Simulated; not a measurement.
Al3Cu: phonon calculation

Al3Cu (P4/mmm, 4 atoms in the cell), computed with DFT PBEsol, scalar-relativistic, plane waves, PAW, no spin polarisation.

The structure derives from a Materials Project entry. It belongs to a series of runs on one base structure; here: phonon dispersion, density of states and thermodynamics. Figures and captions count atoms from 1; the log counts them from 0 in places.

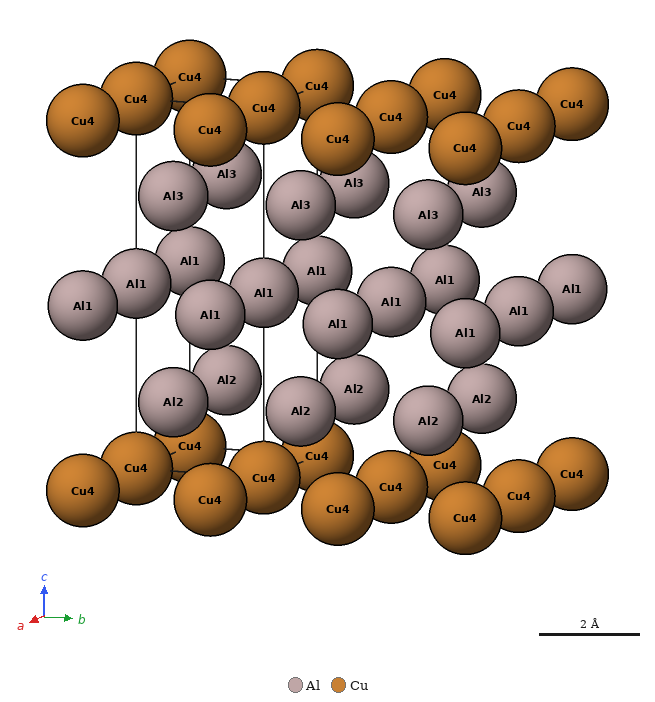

Figure 1. The structure as given in the input (spheres-only view of the cell of the calculation, repeated 2 × 3 × 1, seen slightly off an axis; atoms are numbered from 1 in the order of the input).

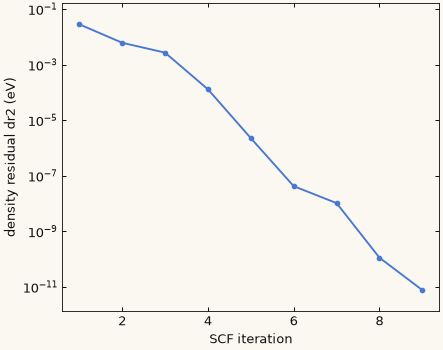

Figure 2. Convergence of the self-consistent field: density residual dr2 against the SCF iteration. The residual falls at every step.

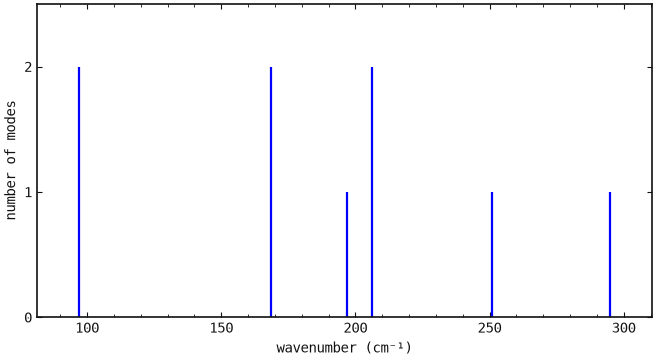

Figure 3. Optical phonons at the zone centre (no LO–TO term); neighbouring modes closer than 3 cm⁻¹ are counted in one stick. 9 modes from 97 to 295 cm⁻¹, none imaginary.

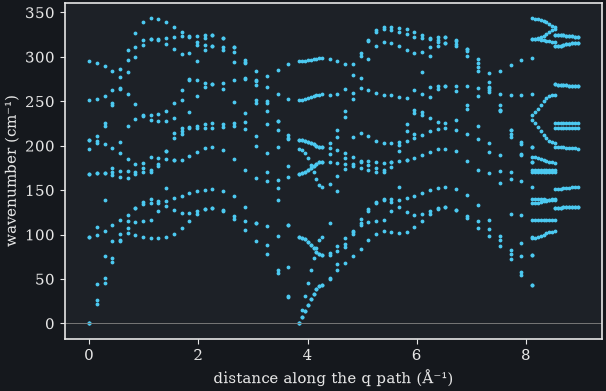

Figure 4. Phonon frequencies along the path of the input (imaginary ones negative). The highest is 343 cm⁻¹; no branch is clearly imaginary on this path.

These pictures come from the run below.

Input:
```yaml
crystal:
  lattice:
    - [2.7859707303, 0.0, 0.0]
    - [0.0, 2.7859707303, 0.0]
    - [0.0, 0.0, 7.5697807182]
  atoms:
    - { symbol: Al, position: [0.0, 0.0, 0.5] }
    - { symbol: Al, position: [0.5, 0.5, 0.2213906882] }
    - { symbol: Al, position: [0.5, 0.5, 0.7786093118] }
    - { symbol: Cu, position: [0.0, 0.0, 0.0] }
basis:
  ecutwfc: 420
kpoints:
  mp_grid: { grid: [16, 16, 6] }
hamiltonian:
  xc: pbesol
scf:
  occupations: { method: fermi_dirac, width: 0.15 }
output:
  eigenvalues: true
phonons:
  method: dfpt
  eigenvectors: true
  qmesh: [4, 4, 1]
  temperatures: { t_max: 1000, t_step: 100 }
  qpath:
    path:
      - [[0.0, 0.0, 0.0], [0.0, 0.5, 0.0], [0.5, 0.5, 0.0], [0.0, 0.0, 0.0], [0.0, 0.0, 0.5], [0.0, 0.5, 0.5], [0.5, 0.5, 0.5], [0.0, 0.0, 0.5]]
      - [[0.0, 0.5, 0.0], [0.0, 0.5, 0.5]]
      - [[0.5, 0.5, 0.0], [0.5, 0.5, 0.5]]
    npoints: 8
```

Command:
```bash
dft run input.yaml --threads 2 --pin off --max-ram 6144MiB --backend cpu --events-out ev --progress --plain --runs-dir out
```

Log:
```
Engine: dft, aarch64-unknown-linux-gnu
Pseudopotentials: kind: paw
Pseudopotential: Al, paw, valence charge 3, recommended cutoff 420 eV (normal), Al.paw
Pseudopotential: Cu, paw, valence charge 19, recommended cutoff 420 eV (normal), Cu.paw
Functional definition: PBEsol
  exchange = pbesol_x
  correlation = pbesol_c
Crystal: 4 atoms, lattice volume = 58.754 Å³
Basis set: ecut = 420 eV, 1189 PW (Γ), exchange–correlation on 40×40×108 points (8 copies of the dense FFT grid, shifted against one another)
Bands: 18, of which v1, the nominal top of the filled ones, is band 14 counted from 1 (13 counted from 0)
Symmetry: 16 space group operations
k-points: 180 of 1536
Non-local potential: Al, projectors of the file, l = 0: 2, l = 1: 2, l = 2: 1
Non-local potential: Cu, projectors of the file, l = 0: 3, l = 1: 2, l = 2: 3, l = 3: 1
PAW form: soft (Blöchl's): semilocal exchange-correlation on the pseudo side does not see the compensation charge
PAW frozen core: Al, regenerated for the run's functional, and the local potential with it (the file was generated under x = pbe(κ = 0.804, μ = 0.2195149727645171), c = pbe(β = 0.06672455060314922))
PAW frozen core: Cu, regenerated for the run's functional, and the local potential with it (the file was generated under x = pbe(κ = 0.804, μ = 0.2195149727645171), c = pbe(β = 0.06672455060314922))
PAW one-centre angular grid: Al, 110 points (default); XC on 64 Gauss nodes
PAW one-centre angular grid: Cu, 590 points (default); XC on 64 Gauss nodes
Initial density: superposition of atomic densities (neutral atoms: chi_scale 0, normalization atom), corrected by the library's trained network
Initial wavefunctions: pseudopotential atomic-orbital guess
Functional: x = pbesol(κ = 0.804, μ = 0.12345679012345678), c = pbesol(β = 0.046)
SCF iter   1: F=—  HF=-8162.852850 eV  |F-HF|=—  |Δ(HF+E_count)|=         —  Δρ=8.49e-3  dr2=2.87e-2  ethr=1.77e-3  ⟨swp⟩=6.2  Hψ=38166  notcnv=0  defer=32
automatic band count: the SCF goes on with 22 bands, as 18 were too few: the levels above may hold too much charge
preconditioner: auto → Kerker (q_TF=auto, 2.411 Å⁻¹)  [metal: Δε(μ)=0.002 eV  Ē_g=9.361 eV  σ=0.150 eV  W_gap=0.00  n_scr=16 (ndim 8)  ℏωp=21.7 eV  f_vac=0.000  D(μ)=1.41/eV (n_scr^D=4)]
SCF iter   2: F=—  HF=-8162.847251 eV  |F-HF|=—  |Δ(HF+E_count)|=   5.60e-3  Δρ=1.23e-3  dr2=6.20e-3  ethr=1.02e-4  ⟨swp⟩=2.1  Hψ=6747  notcnv=0  defer=29
SCF iter   3: F=—  HF=-8162.846701 eV  |F-HF|=—  |Δ(HF+E_count)|=   5.51e-4  Δρ=1.06e-3  dr2=2.74e-3  ethr=2.21e-5  ⟨swp⟩=1.0  Hψ=3808  notcnv=0  defer=29
SCF iter   4: F=—  HF=-8162.846269 eV  |F-HF|=—  |Δ(HF+E_count)|=   4.31e-4  Δρ=3.32e-4  dr2=1.31e-4  ethr=9.80e-6  ⟨swp⟩=1.4  Hψ=3908  notcnv=0  defer=29
SCF iter   5: F=—  HF=-8162.846252 eV  |F-HF|=—  |Δ(HF+E_count)|=   1.71e-5  Δρ=9.39e-5  dr2=2.29e-6  ethr=4.68e-7  ⟨swp⟩=1.5  Hψ=3926  notcnv=0  defer=29
SCF iter   6: F=—  HF=-8162.846247 eV  |F-HF|=—  |Δ(HF+E_count)|=   5.72e-6  Δρ=9.68e-6  dr2=4.28e-8  ethr=8.17e-9  ⟨swp⟩=2.0  Hψ=5051  notcnv=0  defer=29
SCF iter   7: F=—  HF=-8162.846247 eV  |F-HF|=—  |Δ(HF+E_count)|=   2.42e-8  Δρ=4.49e-6  dr2=1.05e-8  ethr=1.53e-10  ⟨swp⟩=2.0  Hψ=6360  notcnv=0  defer=29
SCF iter   8: F=—  HF=-8162.846247 eV  |F-HF|=—  |Δ(HF+E_count)|=   3.37e-9  Δρ=4.17e-7  dr2=1.14e-10  ethr=3.74e-11  ⟨swp⟩=2.3  Hψ=5501  notcnv=0  defer=29
SCF iter   9: F=-8162.846247 eV  HF=-8162.846247 eV  |F-HF|=1.82e-12  |Δ(HF+E_count)|=  4.91e-11  Δρ=1.19e-7  dr2=7.76e-12  ethr=1.00e-12  ⟨swp⟩=7.8  Hψ=17909  notcnv=0
the search or the solves at the SCF's close seem to have found levels that the self-consistency loop had missed (the run counts 1). By its estimate they hold under 1e-12 electrons; where the run keeps them, the occupations were computed again with them
SCF 1 converged in 9 iterations: F = -8162.846247 eV  dr2 = 7.76e-12
  greatest PAW one-centre occupation: 1.000 electrons in one spin orbital (limit 2), on the Cu atom at site 3 (counted from 0), in its partial waves of l = 0
phonons: the bands overlap, so this run is a metal and interpolates without the dipole-dipole term. If the crystal is really an insulator or semiconductor, its LO-TO splitting is missing
NSCF: frozen V_eff on 180 k-points
NSCF: frozen V_eff on 324 k-points
DFPT response loops at q = (0, 0, 0) (fractional): preconditioner auto → Kerker (q_TF=auto, 2.411 Å⁻¹) (partly filled bands, converged f_vac=0.000); β = 1.00, the filter's whole step (`scf.mixing.beta` (0.50) is not read by the response loops under this deck's `scf.mixing.preconditioner`; to damp them name `kerker` or `kerker_dos`, under which they read `scf.mixing.beta`, and type it under 1.00, their step now; both keys bind the ground state too); Broyden in place of MSR1
NSCF: frozen V_eff on 1152 k-points
DFPT response loops at q = (0, 0.25, 0) (fractional): mixed as the last ones told, above
NSCF: frozen V_eff on 648 k-points
DFPT response loops at q = (0, -0.5, 0) (fractional): mixed as the last ones told, above
NSCF: frozen V_eff on 2048 k-points
DFPT response loops at q = (0.25, 0.25, 0) (fractional): mixed as the last ones told, above
NSCF: frozen V_eff on 1152 k-points
DFPT response loops at q = (0.25, -0.5, 0) (fractional): mixed as the last ones told, above
NSCF: frozen V_eff on 648 k-points
DFPT response loops at q = (-0.5, -0.5, 0) (fractional): mixed as the last ones told, above
SCF converged after 9 iterations
Free energy (F): -8162.846247 eV
Harris-Foulkes:  -8162.846247 eV  (|F-HF|=1.82e-12)
Internal energy: -8162.743155 eV  (E = F + TS)
E sigma→0 (E₀):  -8162.794701 eV
Entropy (-TS):   -0.103092 eV (-25.773 meV/atom)
Fermi energy:    10.193623 eV
--- Per-component energies (eV) ---
  E_band       = -451.710766
  E_kinetic    = 370.780317
  E_local      = -7530.723019  (includes V_loc(G=0)·N_el)
  E_nonlocal   = 419.433105
  E_hartree    = 3474.699401
  E_xc         = -208.748407
  E_vxc        = -204.861205  (∫ρ·V_xc dr)
  E_paw        = -2988.026735  (= ΣΔE_a)
  E_vpaw       = -455.738734  (= ΣTr[D̂ρ^β])
  E_aug_tail   = 0.000254  (compensation charges beyond the density's cutoff)
  E_ewald      = -1700.421689
  E_core_change = 0.263619  (= ΣΔE_core)
  E_smearing   = -0.103092  (= −TS)
  E_closure    = -0.000000  (closes the sum)
  Σ components = -8162.846247   (vs F -8162.846247, Δ=0.00e0)
--- Band table (eV; the first three rows and the last of 180) ---
  k-point 0: bands = ["-103.1374", "-60.6960", "-60.6182", "-60.6182", "-1.0171", "1.4168", "1.6872", "5.6794", "5.7742", "6.5679", "6.5679", "6.9620", "8.4475", "10.7585", "16.5172", "16.7431", "16.7431", "18.0557", "19.1272", "19.1272", "19.2406", "19.2406"]
  k-point 1: bands = ["-103.1374", "-60.6959", "-60.6182", "-60.6182", "-0.9445", "0.7696", "2.4542", "5.6795", "5.6968", "6.5679", "6.5679", "6.9620", "7.7994", "11.6017", "16.5151", "16.8125", "16.8125", "18.0319", "18.4502", "18.4502", "19.1206", "20.0373"]
  k-point 2: bands = ["-103.1374", "-60.6959", "-60.6182", "-60.6182", "-0.7271", "0.1347", "3.4331", "5.3305", "5.6795", "6.5678", "6.5678", "6.9620", "6.9714", "13.1342", "16.5109", "17.0198", "17.0198", "17.1907", "17.8449", "17.8449", "17.9878", "20.4691"]
  k-point 179: bands = ["-103.1349", "-60.6926", "-60.6365", "-60.6365", "4.7971", "5.5091", "5.5091", "6.3453", "7.3467", "8.3209", "8.3209", "8.5573", "8.5573", "9.6294", "9.6659", "10.7860", "11.7774", "13.4678", "13.4678", "13.8345", "13.8345", "14.8660"]
--- Phonons (Γ-DFPT): 6 representative perturbations + reference (Σ response iterations 19) ---
  ASR residual: 4.503e-4 → 0.000e0 eV/Å²; symmetrization residual: 2.022e-6 eV/Å²
  ASR residual per site (eV/Å²): 3.18e-5 1.29e-5 1.29e-5 4.50e-4
  Γ frequencies (cm⁻¹): 0.00 0.00 0.00 97.11 97.11 168.41 168.41 196.74 206.09 206.09 251.06 294.77
--- Phonons (arbitrary-q DFPT): 6 irreducible q on the 4×4×1 mesh ---
  q = [0.0000, 0.0000, 0.0000] (star 1, of the zone-centre solve; hermiticity 6.80e-7, symmetrization 4.58e-13): -0.00 -0.00 -0.00 97.11 97.11 168.41 168.41 196.74 206.09 206.09 251.06 294.77
  q = [0.0000, 0.2500, 0.0000] (star 4, 9 solved perturbations on 576 of 1536 k-point pairs; hermiticity 2.88e-7, symmetrization 6.36e-14): 92.65 93.72 100.34 116.21 164.40 171.38 191.49 204.41 264.33 264.98 277.57 286.48
  q = [0.0000, -0.5000, 0.0000] (star 2, 9 solved perturbations on 324 of 1536 k-point pairs; hermiticity 2.54e-7, symmetrization 4.64e-9): 96.25 116.00 135.03 139.54 170.10 172.96 187.30 228.53 234.51 319.81 320.15 343.22
  q = [0.2500, 0.2500, 0.0000] (star 4, 6 solved perturbations in 4704 linear systems a pass and spin channel, the states on 1024 of 1536 k-point pairs; hermiticity 1.77e-7, symmetrization 5.24e-13): 92.68 112.47 112.62 163.64 200.16 210.98 248.02 251.24 267.98 272.97 273.75 284.42
  q = [0.2500, -0.5000, 0.0000] (star 4, 9 solved perturbations on 576 of 1536 k-point pairs; hermiticity 2.77e-7, symmetrization 1.09e-8): 107.31 124.08 143.52 184.41 213.32 215.98 220.37 250.95 262.90 303.53 323.04 328.27
  q = [-0.5000, -0.5000, 0.0000] (star 1, 6 solved perturbations in 1512 linear systems a pass and spin channel, the states on 324 of 1536 k-point pairs; hermiticity 6.36e-7, symmetrization 1.76e-10): 130.16 130.16 151.08 198.94 220.42 225.59 268.93 268.93 312.23 312.23 324.68 324.68
  sum rule: each row above includes the acoustic sum rule's correction from the zone centre's row sums; it moved no ω² by more than (1.39 cm⁻¹)²
  mesh force constants: q→R imaginary residual 3.02e-18; ASR residual 4.503e-4 → 0.000e0 eV/Å²; symmetrization residual 2.665e-15 eV/Å²
  interpolated dispersion: 75 rows × 12 modes
  density of states and harmonic sums: on the 24×24×8 q-mesh, interpolated from the force constants of a 4×4×1 supercell (no non-analytic term)
  largest difference from the sums on the solved wave vectors: F 4.40e-2 eV, S 6.01e-5 and C_V 1.61e-5 eV/K
  zero-point energy: 0.151871 eV/cell   skipped modes (ω ≤ 0): 3   left out of the sums: 5.43e-5 of the cell's modes: C_V's classical limit lies that fraction below 3 k_B per atom; for a crystal, a wire or a layer, F and S can be off by more, and a phonons.interpolated_qmesh denser along its periods is the remedy for the sampling
```

Results in brief:

```json
{"quantity": "outcome", "value": "converged"}
{"quantity": "space group (tolerance 0.01 Å)", "value": "P4/mmm (123)"}
{"quantity": "electrons treated", "value": "28"}
{"quantity": "free energy", "value": "−8162.8462 eV"}
{"quantity": "Fermi energy", "value": "10.194 eV"}
{"quantity": "gap on the k-point mesh", "value": "none (metallic)"}
{"quantity": "hardware", "value": "2 threads of Arm Neoverse V1, 24 GiB of memory available, shared host"}
{"quantity": "wall time", "value": "18 min (CPU time 36 min)"}
{"quantity": "peak memory", "value": "3 GiB"}
```

Notes:

Results are sensitive to the k-point mesh.
